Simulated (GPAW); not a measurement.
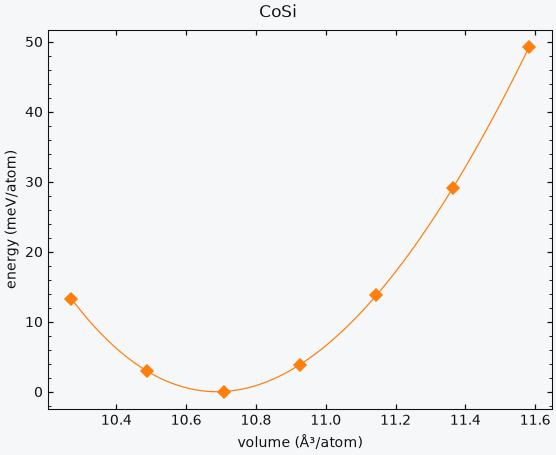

The picture above shows the energy against volume for CoSi, space group P2_13 (No. 198).

Structure:
```xyz
8
Lattice="4.4380 0.0000 0.0000 0.0000 4.4380 0.0000 0.0000 0.0000 4.4380" Properties=species:S:1:pos:R:3 pbc="T T T"
Co    3.8167    2.8403    1.5977
Co    2.8403    1.5977    3.8167
Co    1.5977    3.8167    2.8403
Co    0.6213    0.6213    0.6213
Si    0.6968    1.5222    2.9158
Si    1.5222    2.9158    0.6968
Si    2.9158    0.6968    1.5222
Si    3.7412    3.7412    3.7412
```

Calculation (GPAW 26.7.0): PAW DFT in plane waves, on a grid or in atomic orbitals, collinear spins; energies at scaled volumes of the given cell, shape and fractions fixed, counted from the fit's minimum, third-order Birch-Murnaghan fit. Level: PBEsol, collinear spin.

k mesh 4×4×4; occupations Fermi–Dirac; smearing width 0.05 eV; potentials PAW data sets made by gpaw setup for the functional; wave cutoff 600 eV; program settings basis pw.

This calculation gives: equilibrium volume 10.69 Å³/atom and bulk modulus 244 GPa.

Now the level changes from PBEsol to OLYP. Predict the effect.

The equilibrium volume rises from 10.69 to 10.87 Å³/atom (+1.7 %) and the bulk modulus falls from 244 to 228 GPa (−6.6 %).

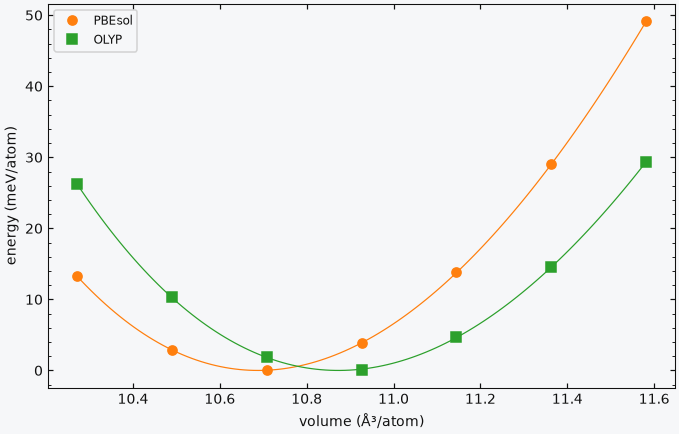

The two results together.

For both, limits of the calculation: the atomic fractions, and in a volume scan the shape, are frozen while scaling, which makes layered, chain and framework solids too stiff.

V0 and the bulk modulus come from third-order Birch–Murnaghan fits.

Wall-clock times with 8 atoms in the input: OLYP equation of state, 12 min on one thread of Arm Neoverse V2; PBEsol equation of state, 19 min on one thread of Arm Neoverse V1. Each time covers all that its run computed. The hosts were shared with other jobs, which can slow a run.
